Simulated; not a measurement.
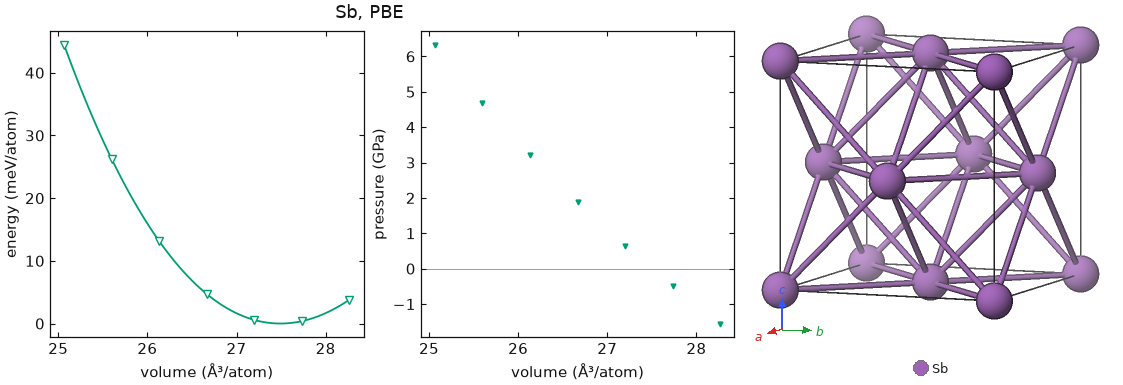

**Figure.** Energy and pressure against volume for Sb, space group Fm-3m (No. 225). The conventional cell is drawn beside the plot.

A third-order Birch–Murnaghan fit gives V0 = 27.49 Å³/atom, B0 = 58.2 GPa and B′ = 3.4. The energy is 44.47 meV/atom at volume 25.07 Å³/atom and 3.81 meV/atom at 28.27 Å³/atom; the lowest computed point is at volume 27.73 Å³/atom (0.35 meV/atom). The pressure falls from 6.33 GPa at volume 25.07 Å³/atom to −1.55 GPa at 28.27 Å³/atom, and changes sign near 27.50 Å³/atom.

How it was computed, with an electronic-structure code: plane-wave DFT, no spin polarisation; energies at scaled volumes of the given cell, shape and fractions fixed, counted from the fit's minimum, third-order Birch-Murnaghan fit. Level: PBE.

- k mesh: 10×10×10
- occupations: Fermi–Dirac
- smearing width: 0.05 eV
- potentials: built-in PAW
- wave cutoff: 420 eV
- density cutoff: 1680 eV

Cell as given: a = 3.353 Å, b = 3.353 Å, c = 3.353 Å, α = 60.00°, β = 60.00°, γ = 60.00°; 1 atom.

The PBE equation of state behind this took 4.7 s (wall time) on 2 threads of Intel Xeon 6975P-C (Granite Rapids). The host was shared, so the time is rough. The program was a development build.
